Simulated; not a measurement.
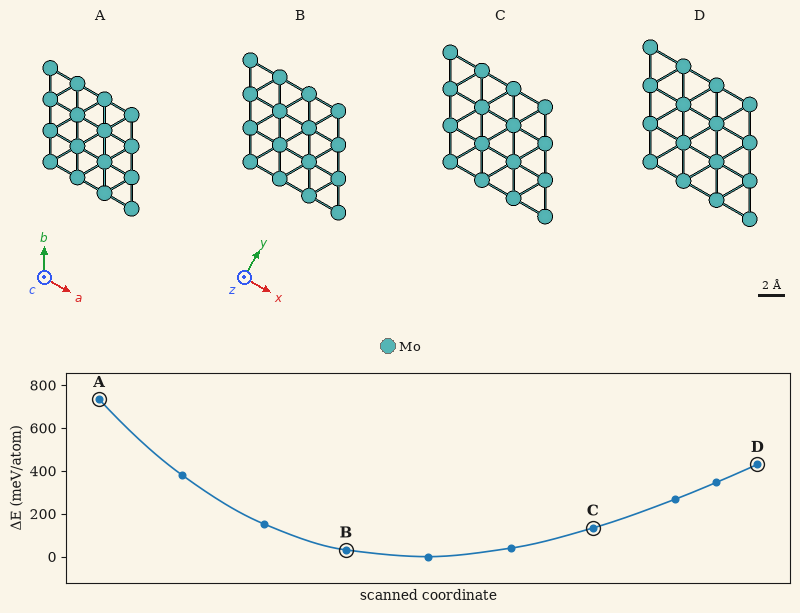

A scan of solid Mo (P6/mmm) along one coordinate. x, y and z are the Cartesian axes of the input. A ball-and-stick model of the cell of the calculation, repeated 3 × 3 × 4 with one cell outlined, seen along the c axis.

Method: DFT PBEsol, scalar-relativistic, plane waves, PAW. Set-up: plane-wave cutoff 420 eV; k-point mesh 18 × 18 × 18; occupations gaussian; smearing width 0.15 eV; no spin polarisation. Energies (free energies at the smearing named) are counted from the cell as listed in its source, which wasn't relaxed.

Q: Which coordinate changes from frame to frame?

A: The cell is strained equally along x and y, with the atoms kept at their fractional coordinates. In the frames the strain is −0.10 (A), −0.025 (B), 0.05 (C), 0.10 (D). Of the computed points the lowest is at the strain 0.00, 0 meV/atom. At the ends of the scan the energy is 733 meV/atom (−0.10) and 430 meV/atom (0.10). The unrelaxed reference is under a pressure of −3.7 GPa, which tilts the curve. The distortion keeps the space group P6/mmm. At the strain −0.10 the cell of the drawing goes a 2.736 → 2.462 Å, b 2.736 → 2.462 Å.

Timing: 10 of the runs behind this (PBEsol single point) took 1.4 to 5.8 s of wall time each (median 4 s), on one thread of AMD EPYC 9R45 (Zen 5) or Intel Xeon at 2.7 GHz. Launch command: `dft run input.yaml --threads 1 --pin off --max-ram 2560MiB --backend cpu --events-out ev --progress --plain --runs-dir out`. The hosts were shared, so the times are rough. The program was a development build.
